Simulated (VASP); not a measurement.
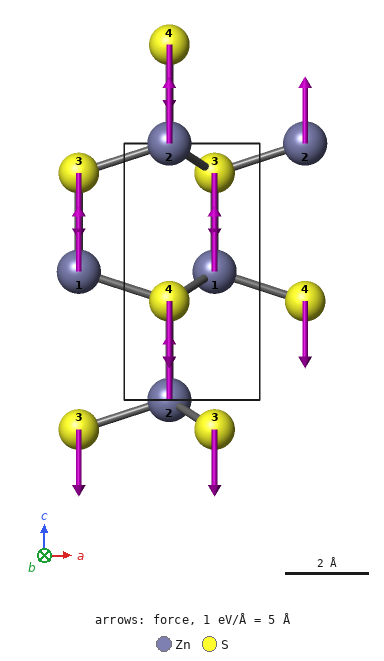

Starting geometry of crystalline ZnS (set up in P6_3mc) with the computed forces as purple arrows. Style: ball-and-stick. Shown: the cell of the calculation, along the b axis.

The run lets cell and atoms move.

All numbers below come from Kohn-Sham DFT of a periodic cell, revPBE, VASP PAW PBE potentials, recommended (VASP 6.6.1).

The input:
```
SYSTEM = ZnS
ALGO = Normal
EDIFF = 1E-6
EDIFFG = -0.02
ENCUT = 600
GGA = RE
IBRION = 2
ISIF = 3
ISMEAR = -1
LASPH = .TRUE.
LCHARG = .FALSE.
LREAL = .FALSE.
LWAVE = .FALSE.
NELM = 80
NSW = 40
PREC = Accurate
SIGMA = 0.05
```

Command:
```bash
cat potpaw_PBE.64/Zn/POTCAR potpaw_PBE.64/S/POTCAR > POTCAR
mpirun -np 1 vasp_std > vasp.out
```

Is this structure relaxed? If not, where do the atoms go?

It isn't relaxed: the largest force vector, on Zn atoms, is 0.33 eV/Å. The atoms end up moving mostly along the starting forces (cosine between the two patterns 1.00). The largest moves relative to the cell, 0.032 Å, are those of Zn1, Zn2, S3 and S4. Zn1 goes along +c. Largest moves by element: Zn 0.032 Å, S 0.032 Å. The drawn cell changes as follows: a = b 3.811 → 3.885 Å (+1.9 %), c 6.234 → 6.365 Å (+2.1 %); the volume changes by +6.1 %. Some distances before and after: Zn1–S4 2.314 → 2.381 Å, Zn1–S3 2.400 → 2.385 Å. The space group stays P6_3mc (No. 186). The energy falls by 20.1 meV per atom in 6 geometry steps. Largest force component: 0.33 eV/Å at the start, 0.0016 eV/Å at the end. The pressure goes from 4.39 to −0.09 GPa.

Timing: the revPBE cell relaxation behind this (4 atoms in its input) needed 7.7 min (wall time) on one MPI rank of AMD EPYC 7R43 (Zen 3). The host was shared with other jobs, which can slow a run.
